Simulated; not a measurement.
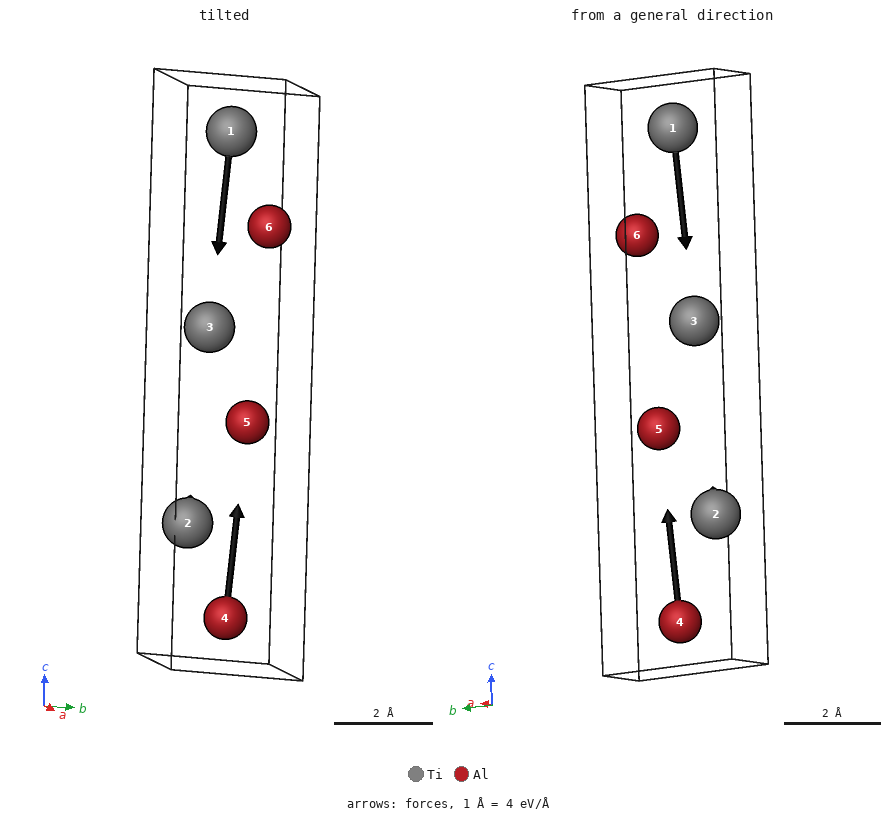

Drawn in the spheres-only manner and seen slightly off an axis and from a general direction. The wireframe shows the simulation cell. The arrows are the computed forces on the atoms.

System: TiAl. Computational set-up: DFT PBE, scalar-relativistic, plane waves, PAW, 420 eV cutoff, the zone sampled with 21×21×5 points, Gaussian smearing of 0.15 eV, no spin polarisation.

Q: Do the forces show a relaxed structure?

A: No. The atoms still feel forces of up to about 8.4 eV/Å, far above a usual threshold of 0.01 to 0.03 eV/Å.

The model was built from a structure as deposited in the Crystallography Open Database. The cell was then strained or its atoms displaced on purpose. A calculation with the program used it as input.

Timing: a run of the PBE single point behind this (6 atoms in its input) took 90 s of wall time on 2 threads of Arm Neoverse V1, with a peak memory of 1.3 GiB. The host was shared, and the program was a development build.
